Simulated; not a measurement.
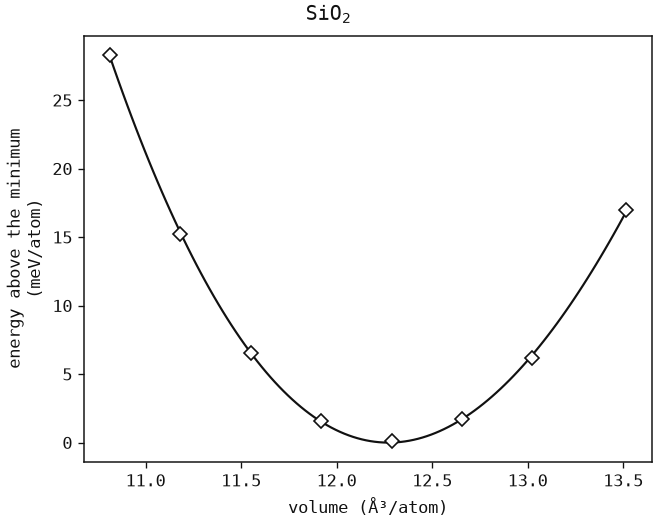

The plot gives the computed energy above the minimum against volume for SiO₂, space group Ia-3 (No. 206).

Structure:
```cif
data_structure
_symmetry_space_group_name_H-M 'P 1'
_symmetry_Int_Tables_number 1
_cell_length_a 7.2628
_cell_length_b 7.2628
_cell_length_c 7.2628
_cell_angle_alpha 109.471
_cell_angle_beta 109.471
_cell_angle_gamma 109.471
_cell_volume 294.91
loop_
_atom_site_label
_atom_site_type_symbol
_atom_site_fract_x
_atom_site_fract_y
_atom_site_fract_z
_atom_site_occupancy
Si1 Si 0.50000 0.00000 0.78134 1
Si2 Si 0.28134 0.28134 0.28134 1
Si3 Si 0.50000 0.00000 0.21866 1
Si4 Si 0.71866 0.71866 0.71866 1
Si5 Si 0.78134 0.50000 0.00000 1
Si6 Si 0.00000 0.21866 0.50000 1
Si7 Si 0.21866 0.50000 0.00000 1
Si8 Si 0.00000 0.78134 0.50000 1
O1 O 0.68312 0.93312 0.75000 1
O2 O 0.75000 0.68312 0.93312 1
O3 O 0.81688 0.56688 0.25000 1
O4 O 0.75000 0.18312 0.43312 1
O5 O 0.06688 0.25000 0.31688 1
O6 O 0.50000 0.00000 0.00000 1
O7 O 0.25000 0.81688 0.56688 1
O8 O 0.43312 0.75000 0.18312 1
O9 O 0.31688 0.06688 0.25000 1
O10 O 0.18312 0.43312 0.75000 1
O11 O 0.93312 0.75000 0.68312 1
O12 O 0.50000 0.50000 0.50000 1
O13 O 0.25000 0.31688 0.06688 1
O14 O 0.00000 0.50000 0.00000 1
O15 O 0.00000 0.00000 0.50000 1
O16 O 0.56688 0.25000 0.81688 1
```

How it was computed, with an electronic-structure code: third-order Birch-Murnaghan fit to density functional energies at scaled volumes of the given relaxed cell, shape and atoms relaxed at each volume (as far as symmetry leaves them free); energies count from the fitted minimum; plane waves with PAW datasets, Γ-centred k mesh. Level: LDA, no spin polarisation.

- wave cutoff: 420 eV
- k mesh: 4×4×4
- occupations: Gaussian
- smearing width: 0.02 eV

From this curve and the settings, what does the calculation give for the pressure and gap on the k mesh at the same points?

The pressure falls from 6.70 GPa at volume 10.813 Å³/atom to −4.38 GPa at 13.517 Å³/atom, and changes sign near 12.28 Å³/atom. The gap on the k mesh stays open and runs from 6.224 eV at volume 10.813 Å³/atom to 5.315 eV at 13.517 Å³/atom.

```csv
volume (Å³/atom),pressure (GPa),gap on the k mesh (eV)
10.813,6.70,6.224
11.182,4.65,6.131
11.551,2.90,6.040
11.919,1.36,5.949
12.288,-0.02,5.810
12.657,-1.36,5.665
13.025,-2.63,5.518
13.517,-4.38,5.315
```

Limits of the calculation: pressure derivative unusual.

Wall time of the runs with 24 atoms in the input, where recorded: LDA relaxation (7 runs), 30 to 43 s each; LDA cell relaxation, 90 s. They ran on 4 threads of Intel Xeon at 2.5 GHz (Skylake/Cascade Lake). Launch command: `dft run input.yaml --threads 4 --pin off --max-ram 10240MiB --backend cpu --events-out ev --progress --plain --runs-dir out`. Each time covers all that its run computed. The hosts were shared, and the program was a development build.
